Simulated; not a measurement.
A periodic structure is given below.

```xyz
24
Lattice="7.6661 0.0000 0.0000 0.0000 7.6661 0.0000 0.0000 0.0000 5.4208" Properties=species:S:1:pos:R:3 pbc="T T T"
Ca    3.8331    1.9165    1.3552
Ca    3.8331    5.7496    1.3552
Ca    5.7496    3.8331    4.0656
Ca    1.9165    3.8331    4.0656
F     3.8331    3.8331    2.4104
F     3.8331    0.0000    2.7104
F     5.7496    5.7496    0.0000
F     1.9165    5.7496    0.0000
F     3.8331    0.0000    0.0000
F     3.8331    3.8331    0.0000
F     1.9165    5.7496    2.7104
F     5.7496    5.7496    2.7104
Ca    0.0000    5.7496    1.3552
Ca    0.0000    1.9165    1.3552
Ca    1.9165    0.0000    4.0656
Ca    5.7496    0.0000    4.0656
F     0.0000    0.0000    2.4104
F     0.0000    3.8331    2.7104
F     1.9165    1.9165    0.0000
F     5.7496    1.9165    0.0000
F     0.0000    3.8331    0.0000
F     0.0000    0.0000    0.0000
F     5.7496    1.9165    2.7104
F     1.9165    1.9165    2.7104
```

Describe what this structure looks like.

Answer. Chemical formula CaF2. It belongs to space group Cmm2 (No. 35) and has a base-centred orthorhombic lattice. The cell comprises 8 formula units: 8 Ca, 16 F. Ca sits among eight F in a distorted cubic arrangement at 2.19 to 2.53 Å. The coordination shell of F holds four Ca in a distorted tetrahedral arrangement at 2.19 to 2.53 Å. The bonds build a three-dimensional framework.

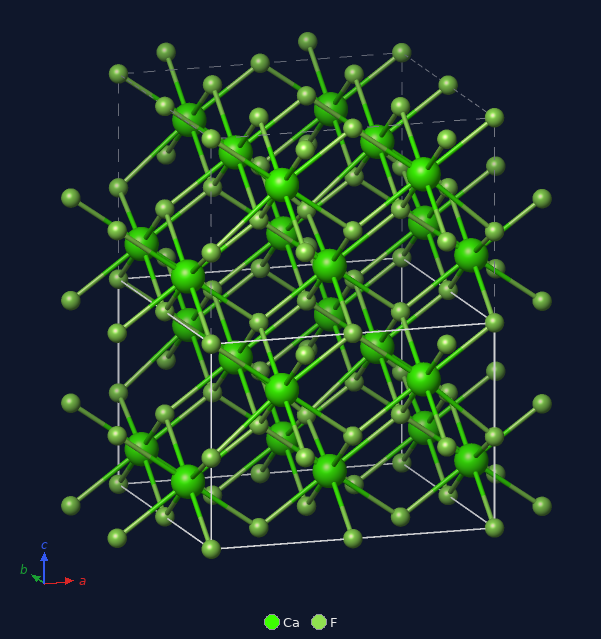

Shown here is a ball-and-stick view of the crystal, taken slightly off an axis. Shown are 1×1×2 repeats of the conventional unit cell, one of them outlined in solid lines. Some neighbours outside the box are added.

The initial geometry was a structure as deposited in the Crystallography Open Database. The cell was then strained or its atoms displaced on purpose. An electronic-structure calculation with the program was run on it.

At this level of theory the cell isn't at rest (force components up to 1.6 eV/Å), so its distances can differ from those at equilibrium, the more so the softer the solid.

The PBEsol single point behind this (12 atoms in its input) needed 5.6 s on one thread of AMD EPYC 9R45 (Zen 5), with a peak memory of 0.49 GiB. The command was `dft run input.yaml --threads 1 --pin off --max-ram 2560MiB --backend cpu --events-out ev --progress --plain --runs-dir out`. The host was shared with other jobs. The program was a development build.
